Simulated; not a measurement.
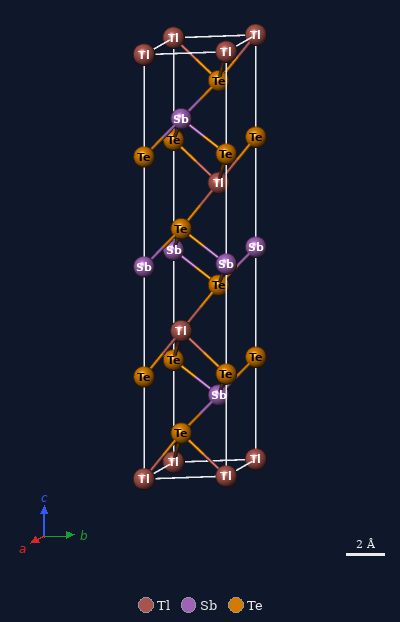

Figure 1. The structure as given in the input (ball-and-stick view of the cell 3 times as large as that of the calculation, set on its symmetry axes, seen slightly off an axis). An atom can appear more than once, as a periodic image.

Single-point calculation, with input and output: TlSbTe₂

TlSbTe₂ (R-3m, 4 atoms in the cell), set up with DFT, PBE, plane waves, PAW.

The structure derives from an entry of the Crystallography Open Database.

**Input file**
```yaml
crystal:
  lattice:
    - [2.219959361916, 1.281694135193, 7.715553617153]
    - [-2.219959361916, 1.281694135193, 7.715553617153]
    - [-1.931951743638e-18, -2.563388270385, 7.715553617153]
  atoms:
    - { symbol: Tl, position: [-9.062827753998e-35, 1.777687980236e-34, -1.895653148796e-35] }
    - { symbol: Sb, position: [0.5, 0.5, 0.5] }
    - { symbol: Te, position: [0.2407808951806, 0.2407808951806, 0.2407808951806] }
    - { symbol: Te, position: [0.7592191048194, 0.7592191048194, 0.7592191048194] }
basis:
  ecutwfc: 420
  ecutrho_ratio: 4
kpoints:
  mp_grid: { grid: [6, 6, 6] }
hamiltonian:
  xc: pbe
scf:
  occupations: { method: gaussian, width: 0.05 }
  max_iter: 75
output:
  forces: true
  stress: true
magnetization:
  spin_polarized: [1, 2]
```

Run on 4 threads of Arm Neoverse V2, 24 GiB of memory available, shared host.

Launch command:
```bash
dft run input.yaml --threads 4 --pin off --max-ram 8192MiB --backend cpu --events-out ev --progress --plain --runs-dir out
```

**Output**
```
Error: YAML parse error: error: line 25 column 19: expected string scalar
  --> <input>:25:19
   |
23 |   stress: true
24 | magnetization:
25 |   spin_polarized: [1, 2]
   |                   ^ expected string scalar
```

**Outcome**

```csv
quantity,value
outcome,refused by the program
space group (tolerance 0.01 Å),R-3m (166)
```

**Diagnosis**

The input was spoiled on purpose: a value of the wrong type (`magnetization.spin_polarized`). The program refused the input: “YAML parse error: error: line 25 column 19: expected string scalar --> <input>:25:19 | 23 | stress: true 24 | magnetization: 25 | spin_polarized: [1, 2] | ^ expected string scalar”

Timing: the run behind this (4 atoms in its input) lasted 0.03 s of wall time on 4 threads of Arm Neoverse V2. The machine was shared, so the time is rough. The program was a development build.
